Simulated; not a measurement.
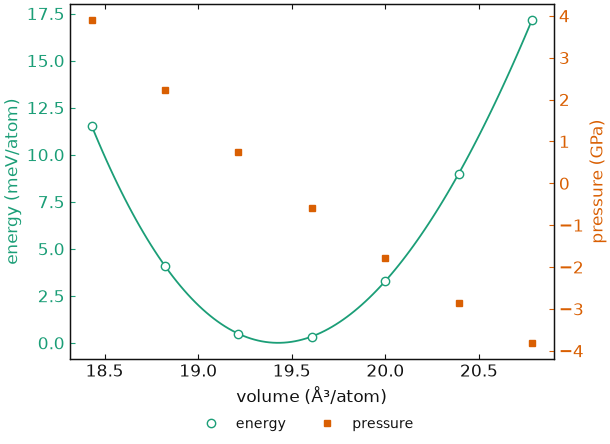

The figure shows the energy and pressure against volume for Ge, space group Cmmm (No. 65).

Cell as given: a = 2.952 Å, b = 2.952 Å, c = 2.698 Å, α = 90.00°, β = 90.00°, γ = 123.51°; 1 atom.

Computed with an electronic-structure code: plane-wave DFT, no spin polarisation; energies at scaled volumes of the given cell, shape and fractions fixed, counted from the fit's minimum, third-order Birch-Murnaghan fit. Level: PBE.

k mesh 11×11×10; occupations Fermi–Dirac; smearing width 0.05 eV; potentials built-in PAW; wave cutoff 420 eV; density cutoff 1680 eV.

What equilibrium volume and bulk modulus follow from the curve?

A third-order Birch–Murnaghan fit gives V0 = 19.43 Å³/atom, B0 = 65.7 GPa and B′ = 4.5.

Read off the course of the pressure.

It falls from 3.90 GPa at volume 18.43 Å³/atom to −3.81 GPa at 20.78 Å³/atom, and changes sign near 19.43 Å³/atom.

Keep in mind: the atomic fractions, and in a volume scan the shape, are frozen while scaling, which makes layered, chain and framework solids too stiff.

The computed values:

```tsv
volume (Å³/atom)	energy (meV/atom)	pressure (GPa)
18.43	11.55	3.90
18.82	4.09	2.23
19.21	0.49	0.74
19.61	0.33	-0.59
20.00	3.28	-1.79
20.39	8.98	-2.86
20.78	17.16	-3.81
```

Cost: the PBE equation of state behind this took 10 s (wall time) on 2 threads of Arm Neoverse V2. The host was shared, so the time is rough. The program was a development build.
